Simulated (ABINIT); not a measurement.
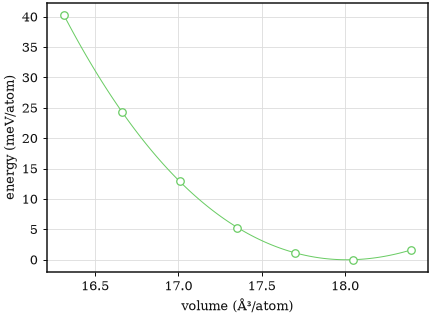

The plot gives the computed energy against volume for PbF₂, space group Fm-3m (No. 225).

Cell as given: a = 4.191 Å, b = 4.191 Å, c = 4.191 Å, α = 60.00°, β = 60.00°, γ = 60.00°; 3 atoms.

Calculation (ABINIT 10.8.3): plane-wave DFT, no spin polarisation; energies at scaled volumes of the given cell, shape and fractions fixed, counted from the fit's minimum, third-order Birch-Murnaghan fit. Level: PBE.

| setting | value |
| --- | --- |
| k mesh | 8×8×8 |
| occupations | Fermi–Dirac |
| smearing width | 0.05 eV |
| potentials | JTH PAW PBE v2.0 |
| wave cutoff | 625.9 eV |
| program settings | ecut fine grid 1224.51 eV |

This calculation gives: equilibrium volume 18.01 Å³/atom and bulk modulus 65.7 GPa.

Now Pb is replaced by Ba on all its sites, which gives BaF₂ in the same structure. How do these quantities change?

The equilibrium volume rises from 18.01 to 20.63 Å³/atom (+15 %) and the bulk modulus falls from 65.7 to 56.7 GPa (−14 %).

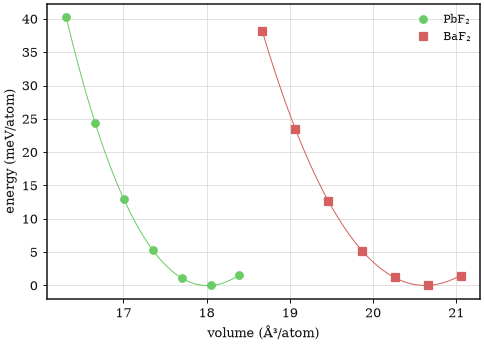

The two results together.

For PbF₂, limits of the calculation: pressures at fixed basis lie under the slope of the energies; spin-orbit coupling left out, heavy elements.

For BaF₂, limits of the calculation: jth ba apart from other sets; pressures at fixed basis lie under the slope of the energies.

V0 and the bulk modulus come from third-order Birch–Murnaghan fits.

Of two timed runs behind this (PBE equation of state; inputs of 3 atoms), the shorter needed 4 min of wall time and the longer 4.3 min, on one thread of Arm Neoverse V1. Launch command: `abinit run.abi > log 2>&1`. The hosts were shared with other jobs, which can slow a run.
